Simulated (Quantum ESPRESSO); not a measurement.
**Single-point calculation, with input and output: TiNi**

TiNi (2 atoms in the cell), computed with Kohn-Sham DFT of a periodic cell, PBEsol, GBRV 1.5 PBEsol, spin-polarised (Quantum ESPRESSO 7.5).

The structure derives from a Materials Project entry.

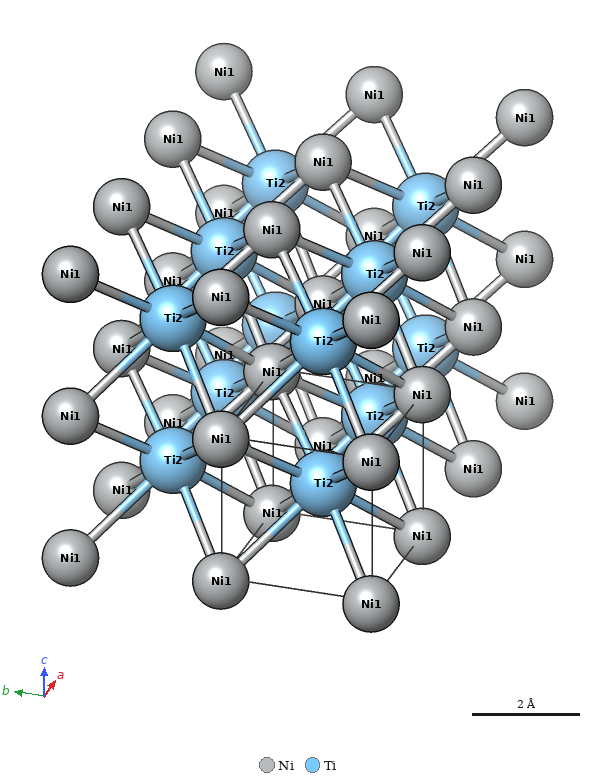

Fig. 1: The structure (ball-and-stick view of the cell of the calculation, repeated 3 × 2 × 2, seen at an oblique angle; atoms are numbered from 1 in the order of the input). An atom can appear more than once, as a periodic image. Near neighbours in the periodic cell (some may lie outside the picture): Ni has 8 Ti at 2.50 to 2.67 Å; Ti has 8 Ni at 2.50 to 2.67 Å.

**Summary**

```csv
quantity,value
outcome,converged
space group (tolerance 0.01 Å),Cm (8)
electrons treated,30
free energy,−6289.7001 eV
Fermi energy,16.242 eV
gap on the k-point mesh,none (metallic)
net moment of the cell,0.00 μB
integrated absolute moment,0.00 μB
pressure,−2.75 GPa
largest force (length of the vector),0.381 eV/Å
hardware,"2 threads of Arm Neoverse V2, 24 GiB of memory available, shared host"
wall time,3.1 min (CPU time 6.3 min)
peak memory,0.42 GiB
```

**Notes**

Notes on the run: negative rho.

**The input**
```
&CONTROL
  calculation = 'scf'
  prefix = 'pwscf'
  outdir = './tmp'
  pseudo_dir = './pseudo'
  tprnfor = .true.
  tstress = .true.
  disk_io = 'nowf'
/
&SYSTEM
  ibrav = 0
  nat = 2
  ntyp = 2
  ecutwfc = 45
  ecutrho = 360
  nbnd = 25
  occupations = 'smearing'
  smearing = 'fd'
  degauss = 0.00367493
  nspin = 2
  starting_magnetization(1) = 0.0556
  starting_magnetization(2) = 0.0833
/
&ELECTRONS
  conv_thr = 4d-10
  electron_maxstep = 120
  mixing_beta = 0.3
/
ATOMIC_SPECIES
Ni    58.6934 ni_pbesol_v1.4.uspp.F.UPF
Ti    47.8670 ti_pbesol_v1.4.uspp.F.UPF
CELL_PARAMETERS angstrom
   2.9880661300    0.0000000000    0.0000000000
   0.0000000000    2.9880661300    0.0000000000
   0.0000000000    0.0000000000    2.9880661300
ATOMIC_POSITIONS crystal
Ni    -0.0188650000    0.0012600000   -0.0133620000
Ti     0.5018710000    0.4951510000    0.5095530000
K_POINTS automatic
9 9 9 0 0 0
```

Run as:
```bash
OMP_NUM_THREADS=1 mpirun -n 2 pw.x -nk 2 -in pw.in > pw.out
```

**The program's output**
```
This program is part of the open-source Quantum ESPRESSO suite
     for quantum simulation of materials; please cite
         "P. Giannozzi et al., J. Phys.:Condens. Matter 21 395502 (2009);
         "P. Giannozzi et al., J. Phys.:Condens. Matter 29 465901 (2017);
         "P. Giannozzi et al., J. Chem. Phys. 152 154105 (2020);
          URL
     in publications or presentations arising from this work. More details at

     K-points division:     npool     =       2
     Subspace diagonalization in iterative solution of the eigenvalue problem:
     a serial algorithm will be used

     G-vector sticks info
     --------------------
     sticks:   dense  smooth     PW     G-vecs:    dense   smooth      PW
     Sum         917     457    145                20719     7249    1357

     Using Slab Decomposition

     bravais-lattice index     =            0
     lattice parameter (alat)  =       5.6466  a.u.
     unit-cell volume          =     180.0393 (a.u.)^3
     number of atoms/cell      =            2
     number of atomic types    =            2
     number of electrons       =        30.00
     number of Kohn-Sham states=           25
     kinetic-energy cutoff     =      45.0000  Ry
     charge density cutoff     =     360.0000  Ry
     scf convergence threshold =      4.0E-10
     mixing beta               =       0.3000
     number of iterations used =            8  plain     mixing
     Exchange-correlation= SLA  PW   PSX  PSC
                           (   1   4  10   8   0   0   0)

     celldm(1)=   5.646627  celldm(2)=   0.000000  celldm(3)=   0.000000
     celldm(4)=   0.000000  celldm(5)=   0.000000  celldm(6)=   0.000000

     crystal axes: (cart. coord. in units of alat)
               a(1) = (   1.000000   0.000000   0.000000 )
               a(2) = (   0.000000   1.000000   0.000000 )
               a(3) = (   0.000000   0.000000   1.000000 )

     reciprocal axes: (cart. coord. in units 2 pi/alat)
               b(1) = (  1.000000  0.000000  0.000000 )
               b(2) = (  0.000000  1.000000  0.000000 )
               b(3) = (  0.000000  0.000000  1.000000 )

     PseudoPot. # 1 for Ni read from file:
     ni_pbesol_v1.4.uspp.F.UPF
     Pseudo is Ultrasoft + core correction, Zval = 18.0
     Generated by new atomic code, or converted to UPF format
     Using radial grid of  865 points,  6 beta functions with:
                l(1) =   0
                l(2) =   0
                l(3) =   1
                l(4) =   1
                l(5) =   2
                l(6) =   2
     Q(r) pseudized with 10 coefficients,  rinner =    0.980   0.980   0.980
                                                       0.980   0.980

     PseudoPot. # 2 for Ti read from file:
     ti_pbesol_v1.4.uspp.F.UPF
     Pseudo is Ultrasoft + core correction, Zval = 12.0
     Generated by new atomic code, or converted to UPF format
     Using radial grid of  851 points,  6 beta functions with:
                l(1) =   0
                l(2) =   0
                l(3) =   1
                l(4) =   1
                l(5) =   2
                l(6) =   2
     Q(r) pseudized with  6 coefficients,  rinner =    1.000   1.000   1.000
                                                       1.000   1.000

     atomic species   valence    mass     pseudopotential
     Ni               18.00    58.69340     Ni( 1.00)
     Ti               12.00    47.86700     Ti( 1.00)

     Starting magnetic structure
     atomic species   magnetization
     Ni              0.056
     Ti              0.083

     No symmetry found

   Cartesian axes

     site n.     atom                  positions (alat units)
         1        Ni     tau(   1) = (  -0.0188650   0.0012600  -0.0133620  )
         2        Ti     tau(   2) = (   0.5018710   0.4951510   0.5095530  )

     number of k points=   365  Fermi-Dirac smearing, width (Ry)=  0.0037

     Number of k-points >= 100: set verbosity='high' to print them.

     Dense  grid:    20719 G-vectors     FFT dimensions: (  36,  36,  36)

     Smooth grid:     7249 G-vectors     FFT dimensions: (  25,  25,  25)

     Check: negative core charge=   -0.000015
     Generating pointlists ...
     new r_m :   0.3454 (alat units)  1.9505 (a.u.) for type    1
     new r_m :   0.3454 (alat units)  1.9505 (a.u.) for type    2

     Initial potential from superposition of free atoms

     starting charge      27.0000, renormalised to      30.0000

     negative rho (up, down):  6.828E-04 5.778E-04
     Starting wfcs are   23 randomized atomic wfcs +    2 random wfcs

     Self-consistent Calculation

     iteration #  1     ecut=    45.00 Ry     beta= 0.30
     Davidson diagonalization with overlap
     ethr =  1.00E-02,  avg # of iterations =  5.3

     negative rho (up, down):  1.250E-04 1.199E-04

     total energy              =    -442.88638515 Ry
     estimated scf accuracy    <      65.42983215 Ry

     total magnetization       =     0.39 Bohr mag/cell
     absolute magnetization    =     0.39 Bohr mag/cell

     iteration #  2     ecut=    45.00 Ry     beta= 0.30
     Davidson diagonalization with overlap
     ethr =  1.00E-02,  avg # of iterations =  3.0

     negative rho (up, down):  2.409E-04 2.464E-04

     total energy              =    -463.05886376 Ry
     estimated scf accuracy    <      22.19544775 Ry

     total magnetization       =     0.15 Bohr mag/cell
     absolute magnetization    =     0.16 Bohr mag/cell

     iteration #  3     ecut=    45.00 Ry     beta= 0.30
     Davidson diagonalization with overlap
     ethr =  1.00E-02,  avg # of iterations =  2.0

     negative rho (up, down):  3.597E-04 3.649E-04

     total energy              =    -462.30053796 Ry
     estimated scf accuracy    <       6.42294000 Ry

     total magnetization       =     0.12 Bohr mag/cell
     absolute magnetization    =     0.13 Bohr mag/cell

     iteration #  4     ecut=    45.00 Ry     beta= 0.30
     Davidson diagonalization with overlap
     ethr =  1.00E-02,  avg # of iterations =  1.4

     negative rho (up, down):  9.772E-04 1.113E-03

     total energy              =    -462.19198781 Ry
     estimated scf accuracy    <       1.39532242 Ry

     total magnetization       =     0.21 Bohr mag/cell
     absolute magnetization    =     0.21 Bohr mag/cell

     iteration #  5     ecut=    45.00 Ry     beta= 0.30
     Davidson diagonalization with overlap
     ethr =  4.65E-03,  avg # of iterations =  2.3

     negative rho (up, down):  4.280E-04 4.672E-04

     total energy              =    -460.80961404 Ry
     estimated scf accuracy    <       7.86364353 Ry

     total magnetization       =    -0.00 Bohr mag/cell
     absolute magnetization    =     0.04 Bohr mag/cell

     iteration #  6     ecut=    45.00 Ry     beta= 0.30
     Davidson diagonalization with overlap
     ethr =  4.65E-03,  avg # of iterations =  2.0

     negative rho (up, down):  3.656E-04 4.386E-04

     total energy              =    -462.28709026 Ry
     estimated scf accuracy    <       0.03509594 Ry

     total magnetization       =     0.41 Bohr mag/cell
     absolute magnetization    =     0.41 Bohr mag/cell

     iteration #  7     ecut=    45.00 Ry     beta= 0.30
     Davidson diagonalization with overlap
     ethr =  1.17E-04,  avg # of iterations =  2.2

     negative rho (up, down):  3.002E-04 4.047E-04

     total energy              =    -462.26135625 Ry
     estimated scf accuracy    <       0.05313391 Ry

     total magnetization       =     0.36 Bohr mag/cell
     absolute magnetization    =     0.36 Bohr mag/cell

     iteration #  8     ecut=    45.00 Ry     beta= 0.30
     Davidson diagonalization with overlap
     ethr =  1.17E-04,  avg # of iterations =  2.0

     negative rho (up, down):  3.027E-04 4.067E-04

     total energy              =    -462.31342423 Ry
     estimated scf accuracy    <       0.40011270 Ry

     total magnetization       =     0.19 Bohr mag/cell
     absolute magnetization    =     0.19 Bohr mag/cell

     iteration #  9     ecut=    45.00 Ry     beta= 0.30
     Davidson diagonalization with overlap
     ethr =  1.17E-04,  avg # of iterations =  1.0

     negative rho (up, down):  3.084E-04 4.167E-04

     total energy              =    -462.29082808 Ry
     estimated scf accuracy    <       0.34746143 Ry

     total magnetization       =     0.21 Bohr mag/cell
     absolute magnetization    =     0.21 Bohr mag/cell

     iteration # 10     ecut=    45.00 Ry     beta= 0.30
     Davidson diagonalization with overlap
     ethr =  1.17E-04,  avg # of iterations =  1.0

     negative rho (up, down):  3.205E-04 4.463E-04

     total energy              =    -462.27482444 Ry
     estimated scf accuracy    <       0.13492662 Ry

     total magnetization       =     0.27 Bohr mag/cell
     absolute magnetization    =     0.27 Bohr mag/cell

     iteration # 11     ecut=    45.00 Ry     beta= 0.30
     Davidson diagonalization with overlap
     ethr =  1.17E-04,  avg # of iterations =  1.3

     negative rho (up, down):  3.236E-04 4.528E-04

     total energy              =    -462.28436871 Ry
     estimated scf accuracy    <       0.00012784 Ry

     total magnetization       =     0.30 Bohr mag/cell
     absolute magnetization    =     0.30 Bohr mag/cell

     iteration # 12     ecut=    45.00 Ry     beta= 0.30
     Davidson diagonalization with overlap
     ethr =  4.26E-07,  avg # of iterations =  2.7

     negative rho (up, down):  3.235E-04 4.551E-04

     total energy              =    -462.28531712 Ry
     estimated scf accuracy    <       0.01685727 Ry

     total magnetization       =     0.29 Bohr mag/cell
     absolute magnetization    =     0.29 Bohr mag/cell

     iteration # 13     ecut=    45.00 Ry     beta= 0.30
     Davidson diagonalization with overlap
     ethr =  4.26E-07,  avg # of iterations =  1.0

     negative rho (up, down):  3.257E-04 4.478E-04

     total energy              =    -462.28522819 Ry
     estimated scf accuracy    <       0.01678433 Ry

     total magnetization       =     0.30 Bohr mag/cell
     absolute magnetization    =     0.30 Bohr mag/cell

     iteration # 14     ecut=    45.00 Ry     beta= 0.30
     Davidson diagonalization with overlap
     ethr =  4.26E-07,  avg # of iterations =  1.6

     negative rho (up, down):  3.305E-04 4.340E-04

     total energy              =    -462.28504221 Ry
     estimated scf accuracy    <       0.01527832 Ry

     total magnetization       =     0.28 Bohr mag/cell
     absolute magnetization    =     0.28 Bohr mag/cell

     iteration # 15     ecut=    45.00 Ry     beta= 0.30
     Davidson diagonalization with overlap
     ethr =  4.26E-07,  avg # of iterations =  1.0

     negative rho (up, down):  3.398E-04 4.138E-04

     total energy              =    -462.28464950 Ry
     estimated scf accuracy    <       0.01164574 Ry

     total magnetization       =     0.24 Bohr mag/cell
     absolute magnetization    =     0.24 Bohr mag/cell

     iteration # 16     ecut=    45.00 Ry     beta= 0.30
     Davidson diagonalization with overlap
     ethr =  4.26E-07,  avg # of iterations =  1.5

     negative rho (up, down):  3.646E-04 3.865E-04

     total energy              =    -462.28386297 Ry
     estimated scf accuracy    <       0.00585050 Ry

     total magnetization       =     0.18 Bohr mag/cell
     absolute magnetization    =     0.18 Bohr mag/cell

     iteration # 17     ecut=    45.00 Ry     beta= 0.30
     Davidson diagonalization with overlap
     ethr =  4.26E-07,  avg # of iterations =  2.0

     negative rho (up, down):  3.708E-04 3.779E-04

     total energy              =    -462.28441174 Ry
     estimated scf accuracy    <       0.00001231 Ry

     total magnetization       =     0.05 Bohr mag/cell
     absolute magnetization    =     0.05 Bohr mag/cell

     iteration # 18     ecut=    45.00 Ry     beta= 0.30
     Davidson diagonalization with overlap
     ethr =  4.10E-08,  avg # of iterations =  2.0

     negative rho (up, down):  3.758E-04 3.716E-04

     total energy              =    -462.28441638 Ry
     estimated scf accuracy    <       0.00014865 Ry

     total magnetization       =     0.01 Bohr mag/cell
     absolute magnetization    =     0.01 Bohr mag/cell

     iteration # 19     ecut=    45.00 Ry     beta= 0.30
     Davidson diagonalization with overlap
     ethr =  4.10E-08,  avg # of iterations =  1.4

     negative rho (up, down):  3.732E-04 3.763E-04

     total energy              =    -462.28442330 Ry
     estimated scf accuracy    <       0.00001291 Ry

     total magnetization       =    -0.01 Bohr mag/cell
     absolute magnetization    =     0.01 Bohr mag/cell

     iteration # 20     ecut=    45.00 Ry     beta= 0.30
     Davidson diagonalization with overlap
     ethr =  4.10E-08,  avg # of iterations =  1.0

     negative rho (up, down):  3.730E-04 3.760E-04

     total energy              =    -462.28442795 Ry
     estimated scf accuracy    <       0.00000015 Ry

     total magnetization       =     0.01 Bohr mag/cell
     absolute magnetization    =     0.01 Bohr mag/cell

     iteration # 21     ecut=    45.00 Ry     beta= 0.30
     Davidson diagonalization with overlap
     ethr =  5.12E-10,  avg # of iterations =  1.7

     negative rho (up, down):  3.739E-04 3.747E-04

     total energy              =    -462.28442782 Ry
     estimated scf accuracy    <       0.00000006 Ry

     total magnetization       =     0.01 Bohr mag/cell
     absolute magnetization    =     0.01 Bohr mag/cell

     iteration # 22     ecut=    45.00 Ry     beta= 0.30
     Davidson diagonalization with overlap
     ethr =  2.16E-10,  avg # of iterations =  2.0

     negative rho (up, down):  3.737E-04 3.751E-04

     total energy              =    -462.28442799 Ry
     estimated scf accuracy    <       0.00000002 Ry

     total magnetization       =     0.00 Bohr mag/cell
     absolute magnetization    =     0.00 Bohr mag/cell

     iteration # 23     ecut=    45.00 Ry     beta= 0.30
     Davidson diagonalization with overlap
     ethr =  7.70E-11,  avg # of iterations =  1.7

     negative rho (up, down):  3.739E-04 3.750E-04

     total energy              =    -462.28442805 Ry
     estimated scf accuracy    <          3.5E-09 Ry

     total magnetization       =     0.00 Bohr mag/cell
     absolute magnetization    =     0.00 Bohr mag/cell

     iteration # 24     ecut=    45.00 Ry     beta= 0.30
     Davidson diagonalization with overlap
     ethr =  1.17E-11,  avg # of iterations =  1.3

     negative rho (up, down):  3.743E-04 3.745E-04

     total energy              =    -462.28442802 Ry
     estimated scf accuracy    <          4.7E-09 Ry

     total magnetization       =     0.00 Bohr mag/cell
     absolute magnetization    =     0.00 Bohr mag/cell

     iteration # 25     ecut=    45.00 Ry     beta= 0.30
     Davidson diagonalization with overlap
     ethr =  1.17E-11,  avg # of iterations =  2.0

     negative rho (up, down):  3.744E-04 3.745E-04

     Magnetic moment per site  (integrated on atomic sphere of radius R)
     atom   1 (R=0.345)  charge= 16.7800  magn=  0.0002
     atom   2 (R=0.345)  charge=  9.8286  magn=  0.0002

     End of self-consistent calculation

     Number of k-points >= 100: set verbosity='high' to print the bands.

     the Fermi energy is    16.2422 ev

!    total energy              =    -462.28442807 Ry
     estimated scf accuracy    <          3.2E-10 Ry
     smearing contrib. (-TS)   =      -0.00219444 Ry
     internal energy E=F+TS    =    -462.28223362 Ry

     The total energy is F=E-TS. E is the sum of the following terms:
     one-electron contribution =    -256.29398092 Ry
     hartree contribution      =     143.43038444 Ry
     xc contribution           =     -53.06598186 Ry
     ewald contribution        =    -296.35265528 Ry

     total magnetization       =     0.00 Bohr mag/cell
     absolute magnetization    =     0.00 Bohr mag/cell

     convergence has been achieved in  25 iterations

     negative rho (up, down):  3.744E-04 3.745E-04

     Forces acting on atoms (cartesian axes, Ry/au):

     atom    1 type  1   force =     0.00976517   -0.00290398    0.01076797
     atom    2 type  2   force =    -0.00976517    0.00290398   -0.01076797

     Total force =     0.020964     Total SCF correction =     0.000015

     Computing stress (Cartesian axis) and pressure

     negative rho (up, down):  3.744E-04 3.745E-04
          total   stress  (Ry/bohr**3)                   (kbar)     P=      -27.48
  -0.00018916  -0.00000197   0.00000757          -27.83       -0.29        1.11
  -0.00000197  -0.00017973  -0.00000219           -0.29      -26.44       -0.32
   0.00000757  -0.00000219  -0.00019151            1.11       -0.32      -28.17

=------------------------------------------------------------------------------=
   JOB DONE.
=------------------------------------------------------------------------------=
```

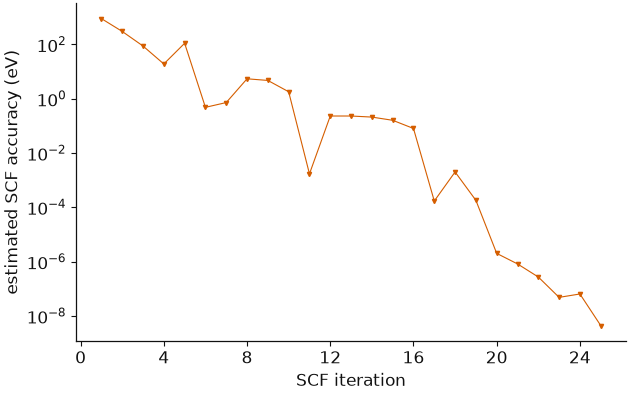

Fig. 2: Convergence of the self-consistent field: estimated SCF accuracy against the iteration. The field takes 25 iterations in all.

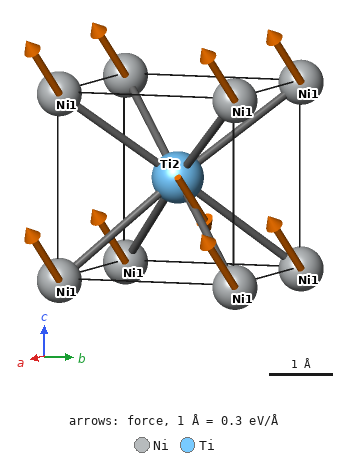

Fig. 3: Forces on the atoms as orange arrows (ball-and-stick view of the cell of the calculation, seen slightly off an axis; atoms are numbered from 1 in the order of the input). The largest act on Ni1 (0.38 eV/Å); Ti2 (0.38 eV/Å). The geometry is not a stationary point of this energy.
